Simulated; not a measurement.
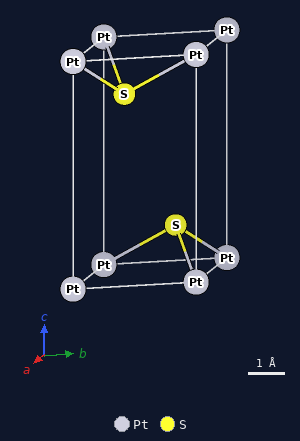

Phonons of solid PtS₂, space group P-3m1 (No. 164), at the zone centre. Style: ball-and-stick. Shown: the cell of the calculation, slightly off an axis.

These are results of an electronic-structure code, DFT PBE, scalar-relativistic, plane waves, PAW, not measurements. Set-up: plane-wave cutoff 420 eV; k-point mesh 12 × 12 × 4; occupations fixed; no spin polarisation.

Frequencies are those without the non-analytic (LO–TO) term.

### Which optical modes does it have, at what frequencies, and is it stable there?

The calculation's cell holds 3 atoms, so there are 6 optical modes, in 4 levels. The optical modes span E_g + E_u + A₂u + A₁g. No level is unstable.

```csv
level,symmetry,frequency (cm⁻¹),activity
1,E_g,287,Raman-active
2,E_u,305,infrared-active
3,A₂u,317,infrared-active
4,A₁g,324,Raman-active
```

The displacement patterns (one member of each degenerate set):

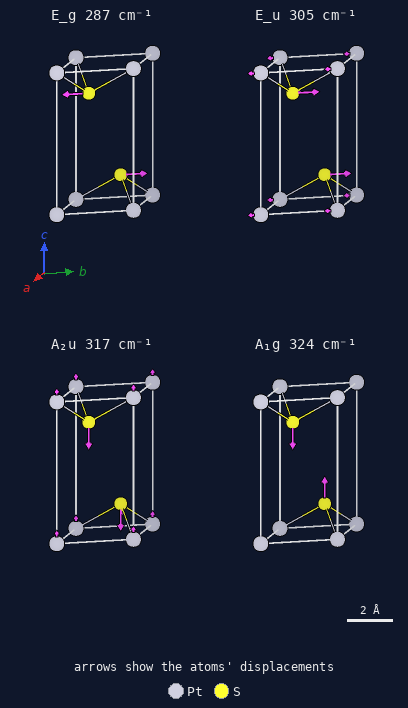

Limits of the set-up: without a dispersion correction the spacing of layers or molecules that only dispersion holds together is unreliable.

The PBE phonon run behind this took 5.4 min of wall time on one thread of Arm Neoverse V1, with a peak memory of 1.1 GiB. Launch command: `dft run input.yaml --threads 1 --pin off --max-ram 3072MiB --backend cpu --events-out ev --progress --plain --runs-dir out`. The host was shared with other jobs. The program was a development build.
